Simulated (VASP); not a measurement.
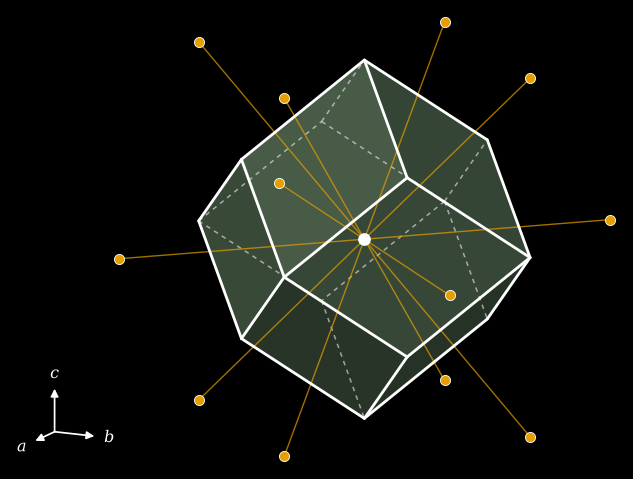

For Cs2MnF6, a cell listed in the Materials Project, as set up for an electronic-structure calculation: the Wigner–Seitz cell of the crystal's lattice, with lines to the lattice points that define its faces. The drawing is computed from the coordinates (standard cell, symmetry found to 0.002 Å).

a = 8.908 Å, b = 8.908 Å, c = 8.908 Å, α = 90.00°, β = 90.00°, γ = 90.00°; lattice centring F.

> What is the cell's combinatorial type?

A rhombic dodecahedron: 12 faces (12 with 4 edges), 24 edges, 14 vertices. Its volume is that of the primitive cell, 176.7 Å³.

> Which lattice vectors do the faces bisect?

```tsv
example	length (Å)	faces	edges of each	area (Å²)
1/2 a + 1/2 b	6.30	12	4	14.0
```

Cost: the PBE single point behind this (9 atoms in its input) took 4.8 min of wall time on one MPI rank of Intel Xeon Platinum 8259CL (Skylake/Cascade Lake). Command: `mpirun -np 1 vasp_std > vasp.out`. The host was shared with other jobs.
